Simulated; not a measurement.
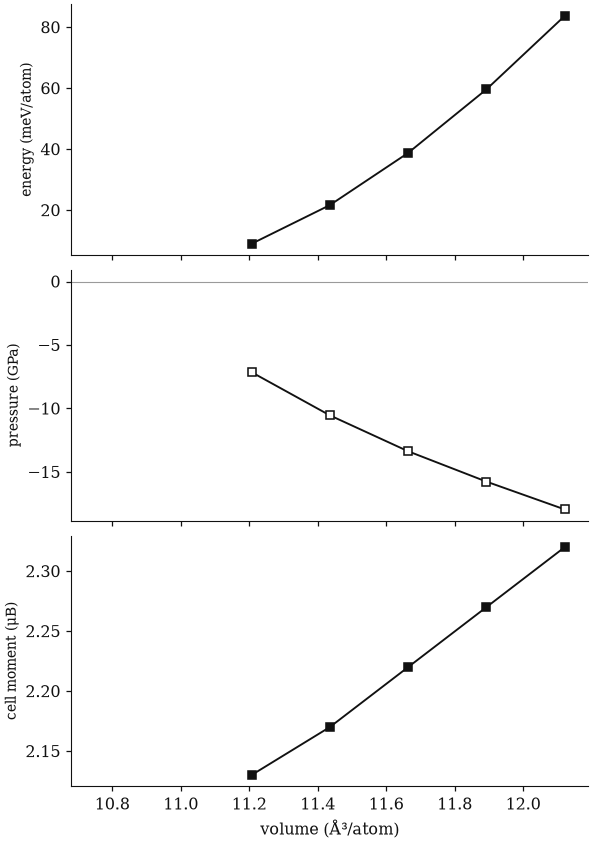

The figure shows the energy, pressure and cell moment against volume for Fe, space group Fmmm (No. 69).

Cell as given: a = 2.763 Å, b = 2.471 Å, c = 2.453 Å, α = 68.26°, β = 56.19°, γ = 55.55°; 1 atom.

Calculation: all-electron LAPW DFT, collinear spins; energies at scaled volumes of the given cell, shape and fractions fixed, counted from the fit's minimum, third-order Birch-Murnaghan fit. Level: PBEsol, collinear spin.

k mesh 13×13×13; occupations Fermi–Dirac; smearing width 0.05 eV; potentials all electron LAPW, scalar relativistic; program settings basis error eV/atom 0.001.

The points at volume 10.75 Å³/atom and 10.98 Å³/atom are left out of the plot. What values does the calculation give there?

| volume (Å³/atom) | energy (meV/atom) | pressure (GPa) | cell moment (μB) |
| --- | --- | --- | --- |
| 10.75 | 0.34 | 1.50 | 2.06 |
| 10.98 | 1.57 | −3.11 | 2.09 |

Note: the atomic fractions, and in a volume scan the shape, are frozen while scaling, which makes layered, chain and framework solids too stiff.

Timing: the PBEsol equation of state behind this took 3.1 min (wall time) on 2 threads of Arm Neoverse V2. The host was shared, so the time is rough. The program was a development build.
